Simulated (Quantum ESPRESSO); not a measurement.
## Run report: Co, single-point calculation

Co (2 atoms in the cell), computed with Kohn-Sham DFT of a periodic cell, LDA, GBRV 1.5 LDA, spin-polarised (Quantum ESPRESSO 7.5).

The structure derives from a Materials Project entry. The volume is scaled by 1.06.

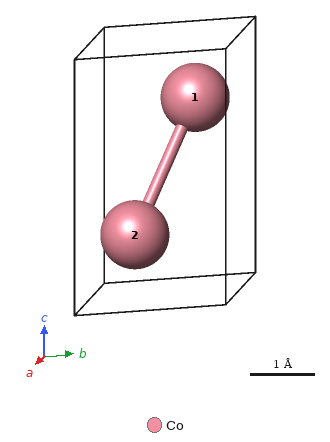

Figure 1. The structure as given in the input (ball-and-stick view of the cell of the calculation, seen slightly off an axis; atoms are numbered from 1 in the order of the input). An atom can appear more than once, as a periodic image.

Results in brief

| quantity | value |
| --- | --- |
| outcome | converged |
| space group (tolerance 0.01 Å) | P-3m1 (164) |
| electrons treated | 34 |
| free energy | −8118.0565 eV |
| Fermi energy | 16.728 eV |
| gap on the k-point mesh | none (metallic) |
| net moment of the cell | 3.36 μB |
| integrated absolute moment | 3.63 μB |
| pressure | −26.42 GPa |
| hardware | 2 threads of AMD EPYC (Zen 5), 16 GiB of memory available, shared host |
| wall time | 23 s (CPU time 45 s) |
| peak memory | 0.3 GiB |

Notes

The cell is under a tension of 26 GPa at this level, so it is not at its equilibrium volume.

Input file
```
&CONTROL
  calculation = 'scf'
  prefix = 'pwscf'
  outdir = './tmp'
  pseudo_dir = './pseudo'
  tstress = .true.
  disk_io = 'nowf'
/
&SYSTEM
  ibrav = 0
  nat = 2
  ntyp = 1
  ecutwfc = 56
  ecutrho = 448
  nbnd = 28
  occupations = 'smearing'
  smearing = 'fd'
  degauss = 0.00367493
  nspin = 2
  starting_magnetization(1) = 0.1176
/
&ELECTRONS
  conv_thr = 4d-10
  electron_maxstep = 120
  mixing_beta = 0.3
/
ATOMIC_SPECIES
Co    58.9332 co_lda_v1.2.uspp.F.UPF
CELL_PARAMETERS angstrom
   2.5361491194    0.0000000000    0.0000000000
  -1.2680745597    2.1963695652    0.0000000000
   0.0000000000    0.0000000000    4.1429820789
ATOMIC_POSITIONS crystal
Co     0.3333333333    0.6666666667    0.7401390000
Co     0.6666666667    0.3333333333    0.2598610000
K_POINTS automatic
12 12 7 0 0 0
```

Run as:
```bash
OMP_NUM_THREADS=1 mpirun -n 2 pw.x -nk 2 -in pw.in > pw.out
```

Output
```
This program is part of the open-source Quantum ESPRESSO suite
     for quantum simulation of materials; please cite
         "P. Giannozzi et al., J. Phys.:Condens. Matter 21 395502 (2009);
         "P. Giannozzi et al., J. Phys.:Condens. Matter 29 465901 (2017);
         "P. Giannozzi et al., J. Chem. Phys. 152 154105 (2020);
          URL
     in publications or presentations arising from this work. More details at

     Message from routine setup:
     using ibrav=0 with symmetry is DISCOURAGED, use correct ibrav instead

     K-points division:     npool     =       2
     Subspace diagonalization in iterative solution of the eigenvalue problem:
     a serial algorithm will be used

     G-vector sticks info
     --------------------
     sticks:   dense  smooth     PW     G-vecs:    dense   smooth      PW
     Sum         703     361    109                24827     8809    1545

     Using Slab Decomposition

     bravais-lattice index     =            0
     lattice parameter (alat)  =       4.7926  a.u.
     unit-cell volume          =     155.7363 (a.u.)^3
     number of atoms/cell      =            2
     number of atomic types    =            1
     number of electrons       =        34.00
     number of Kohn-Sham states=           28
     kinetic-energy cutoff     =      56.0000  Ry
     charge density cutoff     =     448.0000  Ry
     scf convergence threshold =      4.0E-10
     mixing beta               =       0.3000
     number of iterations used =            8  plain     mixing
     Exchange-correlation= SLA  PZ   NOGX NOGC
                           (   1   1   0   0   0   0   0)

     celldm(1)=   4.792627  celldm(2)=   0.000000  celldm(3)=   0.000000
     celldm(4)=   0.000000  celldm(5)=   0.000000  celldm(6)=   0.000000

     crystal axes: (cart. coord. in units of alat)
               a(1) = (   1.000000   0.000000   0.000000 )
               a(2) = (  -0.500000   0.866025   0.000000 )
               a(3) = (   0.000000   0.000000   1.633572 )

     reciprocal axes: (cart. coord. in units 2 pi/alat)
               b(1) = (  1.000000  0.577350 -0.000000 )
               b(2) = (  0.000000  1.154701  0.000000 )
               b(3) = (  0.000000 -0.000000  0.612155 )

     PseudoPot. # 1 for Co read from file:
     co_lda_v1.2.uspp.F.UPF
     Pseudo is Ultrasoft + core correction, Zval = 17.0
     Generated by new atomic code, or converted to UPF format
     Using radial grid of  863 points,  6 beta functions with:
                l(1) =   0
                l(2) =   0
                l(3) =   1
                l(4) =   1
                l(5) =   2
                l(6) =   2
     Q(r) pseudized with  8 coefficients,  rinner =    1.200   1.200   1.200
                                                       1.200   1.200

     atomic species   valence    mass     pseudopotential
     Co               17.00    58.93320     Co( 1.00)

     Starting magnetic structure
     atomic species   magnetization
     Co              0.118

     12 Sym. Ops., with inversion, found

   Cartesian axes

     site n.     atom                  positions (alat units)
         1        Co     tau(   1) = (  -0.0000000   0.5773503   1.2090703  )
         2        Co     tau(   2) = (   0.5000000   0.2886751   0.4245016  )

     number of k points=   112  Fermi-Dirac smearing, width (Ry)=  0.0037

     Number of k-points >= 100: set verbosity='high' to print them.

     Dense  grid:    24827 G-vectors     FFT dimensions: (  36,  36,  54)

     Smooth grid:     8809 G-vectors     FFT dimensions: (  24,  24,  40)

     Check: negative core charge=   -0.000035
     Generating pointlists ...
     new r_m :   0.4018 (alat units)  1.9258 (a.u.) for type    1

     Initial potential from superposition of free atoms

     starting charge      32.0000, renormalised to      34.0000
     Starting wfcs are   26 randomized atomic wfcs +    2 random wfcs

     Self-consistent Calculation

     iteration #  1     ecut=    56.00 Ry     beta= 0.30
     Davidson diagonalization with overlap
     ethr =  1.00E-02,  avg # of iterations =  4.6

     total energy              =    -593.05285131 Ry
     estimated scf accuracy    <      15.79726743 Ry

     total magnetization       =     2.07 Bohr mag/cell
     absolute magnetization    =     2.12 Bohr mag/cell

     iteration #  2     ecut=    56.00 Ry     beta= 0.30
     Davidson diagonalization with overlap
     ethr =  1.00E-02,  avg # of iterations =  2.1

     total energy              =    -596.48248596 Ry
     estimated scf accuracy    <       1.04672514 Ry

     total magnetization       =     3.05 Bohr mag/cell
     absolute magnetization    =     3.19 Bohr mag/cell

     iteration #  3     ecut=    56.00 Ry     beta= 0.30
     Davidson diagonalization with overlap
     ethr =  3.08E-03,  avg # of iterations =  1.1

     total energy              =    -596.66394722 Ry
     estimated scf accuracy    <       0.01098842 Ry

     total magnetization       =     3.31 Bohr mag/cell
     absolute magnetization    =     3.48 Bohr mag/cell

     iteration #  4     ecut=    56.00 Ry     beta= 0.30
     Davidson diagonalization with overlap
     ethr =  3.23E-05,  avg # of iterations =  3.7

     total energy              =    -596.66559876 Ry
     estimated scf accuracy    <       0.00314109 Ry

     total magnetization       =     3.31 Bohr mag/cell
     absolute magnetization    =     3.50 Bohr mag/cell

     iteration #  5     ecut=    56.00 Ry     beta= 0.30
     Davidson diagonalization with overlap
     ethr =  9.24E-06,  avg # of iterations =  1.5

     total energy              =    -596.66601248 Ry
     estimated scf accuracy    <       0.00072303 Ry

     total magnetization       =     3.33 Bohr mag/cell
     absolute magnetization    =     3.57 Bohr mag/cell

     iteration #  6     ecut=    56.00 Ry     beta= 0.30
     Davidson diagonalization with overlap
     ethr =  2.13E-06,  avg # of iterations =  1.3

     total energy              =    -596.66612159 Ry
     estimated scf accuracy    <       0.00022057 Ry

     total magnetization       =     3.34 Bohr mag/cell
     absolute magnetization    =     3.59 Bohr mag/cell

     iteration #  7     ecut=    56.00 Ry     beta= 0.30
     Davidson diagonalization with overlap
     ethr =  6.49E-07,  avg # of iterations =  1.1

     total energy              =    -596.66613659 Ry
     estimated scf accuracy    <       0.00006777 Ry

     total magnetization       =     3.35 Bohr mag/cell
     absolute magnetization    =     3.62 Bohr mag/cell

     iteration #  8     ecut=    56.00 Ry     beta= 0.30
     Davidson diagonalization with overlap
     ethr =  1.99E-07,  avg # of iterations =  1.5

     total energy              =    -596.66614934 Ry
     estimated scf accuracy    <       0.00000341 Ry

     total magnetization       =     3.35 Bohr mag/cell
     absolute magnetization    =     3.63 Bohr mag/cell

     iteration #  9     ecut=    56.00 Ry     beta= 0.30
     Davidson diagonalization with overlap
     ethr =  1.00E-08,  avg # of iterations =  1.5

     total energy              =    -596.66615014 Ry
     estimated scf accuracy    <       0.00000123 Ry

     total magnetization       =     3.36 Bohr mag/cell
     absolute magnetization    =     3.63 Bohr mag/cell

     iteration # 10     ecut=    56.00 Ry     beta= 0.30
     Davidson diagonalization with overlap
     ethr =  3.61E-09,  avg # of iterations =  1.5

     total energy              =    -596.66615034 Ry
     estimated scf accuracy    <       0.00000002 Ry

     total magnetization       =     3.36 Bohr mag/cell
     absolute magnetization    =     3.63 Bohr mag/cell

     iteration # 11     ecut=    56.00 Ry     beta= 0.30
     Davidson diagonalization with overlap
     ethr =  6.03E-11,  avg # of iterations =  2.0

     total energy              =    -596.66615035 Ry
     estimated scf accuracy    <          3.9E-09 Ry

     total magnetization       =     3.36 Bohr mag/cell
     absolute magnetization    =     3.63 Bohr mag/cell

     iteration # 12     ecut=    56.00 Ry     beta= 0.30
     Davidson diagonalization with overlap
     ethr =  1.13E-11,  avg # of iterations =  1.5

     Magnetic moment per site  (integrated on atomic sphere of radius R)
     atom   1 (R=0.402)  charge= 15.5128  magn=  1.7422
     atom   2 (R=0.402)  charge= 15.5128  magn=  1.7422

     End of self-consistent calculation

     Number of k-points >= 100: set verbosity='high' to print the bands.

     the Fermi energy is    16.7280 ev

!    total energy              =    -596.66615035 Ry
     estimated scf accuracy    <          1.2E-10 Ry
     smearing contrib. (-TS)   =      -0.00110639 Ry
     internal energy E=F+TS    =    -596.66504396 Ry

     The total energy is F=E-TS. E is the sum of the following terms:
     one-electron contribution =    -323.44421664 Ry
     hartree contribution      =     181.59166180 Ry
     xc contribution           =     -64.38934585 Ry
     ewald contribution        =    -390.42314327 Ry

     total magnetization       =     3.36 Bohr mag/cell
     absolute magnetization    =     3.63 Bohr mag/cell

     convergence has been achieved in  12 iterations

     Computing stress (Cartesian axis) and pressure

          total   stress  (Ry/bohr**3)                   (kbar)     P=     -264.22
  -0.00174483  -0.00000000   0.00000000         -256.67       -0.00        0.00
   0.00000000  -0.00174483   0.00000000            0.00     -256.67        0.00
   0.00000000   0.00000000  -0.00189872            0.00        0.00     -279.31

=------------------------------------------------------------------------------=
   JOB DONE.
=------------------------------------------------------------------------------=
```

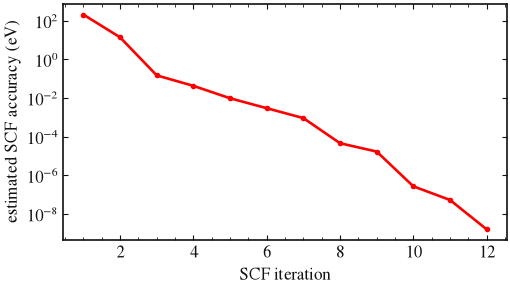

Figure 2. Convergence of the self-consistent field: estimated SCF accuracy against the iteration. The field takes 12 iterations in all.
